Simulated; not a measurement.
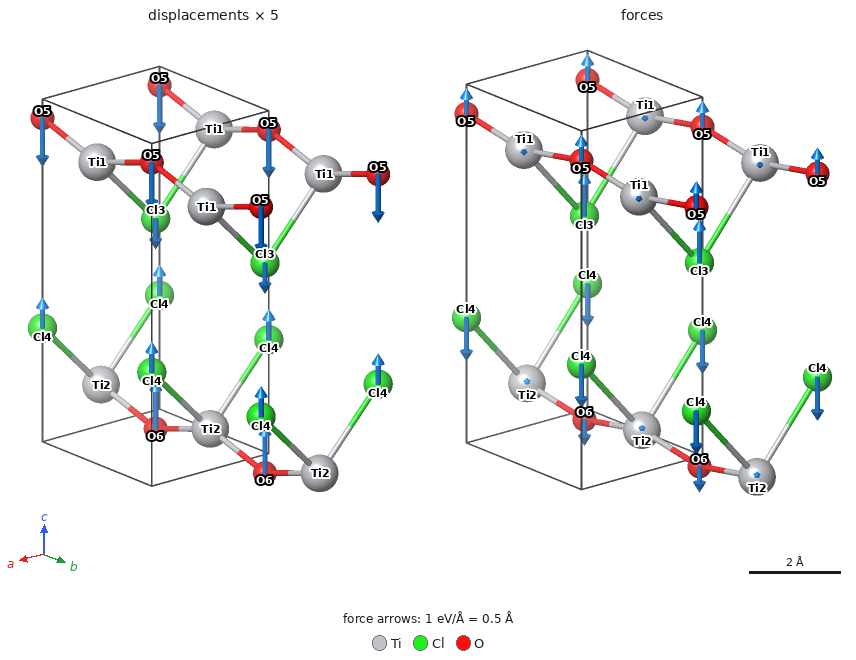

Left: a symmetric starting cell of TiClO, with blue arrows for the displacements applied to it (without the part that the change of the cell carries along). Right: the displaced structure with the computed forces. Besides, the cell is strained by +5.2 % along b, +4.7 % along c, +3.4 % along a (volume +13.9 %). A ball-and-stick model of the cell of the calculation, repeated 1 × 2 × 1 with one cell outlined, seen from a free direction.

All numbers below come from DFT PBEsol, scalar-relativistic, plane waves, PAW. Settings: plane-wave cutoff 420 eV; k-point mesh 10 × 10 × 6; occupations gaussian; smearing width 0.1 eV; collinear spin.

**How do the forces relate to the distortion?**

Atoms are displaced by up to 0.23 Å (root mean square over those that move 0.16 Å) relative to the cell: Cl4 0.15 Å along +c, O5 0.23 Å along −c, Ti2 0.01 Å along −c. No relaxation follows. The starting cell wasn't computed here and needn't be at equilibrium, so the pressure needn't be due to the change alone. The pressure is −15.4 GPa (not all of it need come from the change, since the unchanged cell can be under pressure at this level too). The principal stresses (compression positive) are −14.0 GPa along b, −14.5 GPa along a, −17.7 GPa along c. The largest forces, 2.1 eV/Å, act on Cl3 and Cl4; on Cl3 it points along +c. The forces mostly point back along the displacements (cosine −0.89). Among the bonded contacts that change: O–Ti 2.191 → 2.428 Å, Cl–Ti 2.398 → 2.607 Å, O–Ti 1.962 → 2.014 Å. The space group stays Pmmn (No. 59).

Timing: the PBEsol single point behind this (6 atoms in its input) took 99 s on one thread (processor not recorded). Command: `dft run input.yaml --threads 1 --pin off --max-ram 2560MiB --backend cpu --events-out ev --progress --plain --runs-dir out`. The program was a development build.
